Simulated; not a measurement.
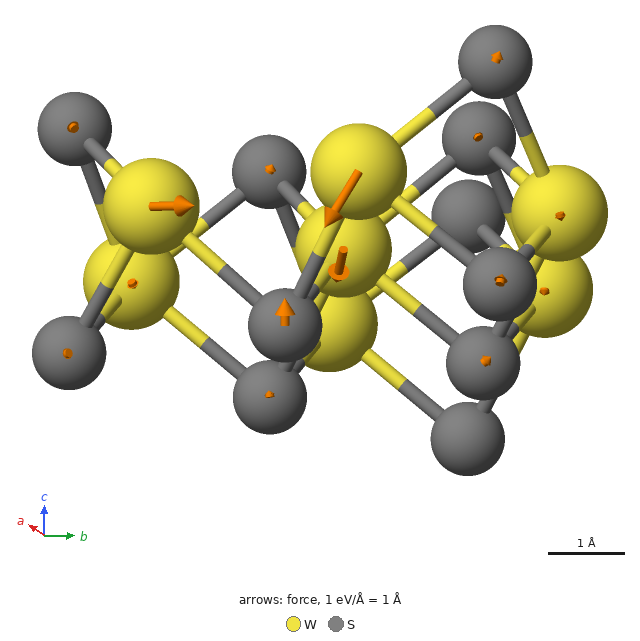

Starting geometry of a defect cell of composition W$_{24}$S$_{47}$ (cell charge −1) with the computed forces as orange arrows. Style: ball-and-stick. Shown: the atoms within 4.2 Å of the atom that moves most (axes of the cell of the calculation), from a free direction.

Case: S vacancy (site f), charge -1, atoms relaxed at the host's cell.

Theory: DFT PBE, scalar-relativistic, plane waves, PAW. (plane-wave cutoff 420 eV; k-point mesh 2 × 2 × 2; occupations gaussian; smearing width 0.01 eV; collinear spin; atoms relaxed in a fixed cell; force threshold 0.025 eV/Å; at most 45 steps)

**What follows when this structure is relaxed?**

It isn't relaxed: the largest force vector, on a W atom, is 0.89 eV/Å. The final displacements have little in common with the starting forces (cosine between the two patterns 0.26). After 6 accepted moves (7 points after the start) the energy has fallen by 65.4 meV per cell of the calculation. Largest force component: 0.76 eV/Å at the start, 0.0095 eV/Å at the end. The line search rejected the trial step at point 1 of the run, counted from 0. The atom that moves furthest is a W atom (0.090 Å roughly along [−1 0 −1]). By element the largest moves are W 0.090 Å, S 0.064 Å. The cell stays as it was. Some distances before and after: W–W 3.073 → 2.988 Å, W–W 3.082 → 3.133 Å, W–W 3.162 → 3.211 Å, W–W 3.247 → 3.200 Å. Among the angles between lasting bonds that change: S–W–S 81.6° → 83.7°, W–S–W 79.6° → 81.7°.

Limits of the set-up: the cell is charged, on a uniform background, and energies carry no finite-size correction.

The PBE relaxation behind this (71 atoms in its input) took 28 min of wall time on 8 threads of Intel Xeon Platinum 8488C (Sapphire Rapids), with a peak memory of 16 GiB. Command: `dft run input.yaml --threads 8 --pin off --max-ram 20480MiB --backend cpu --events-out ev --progress --plain --runs-dir out`. The machine was shared with other jobs. The program was a development build.
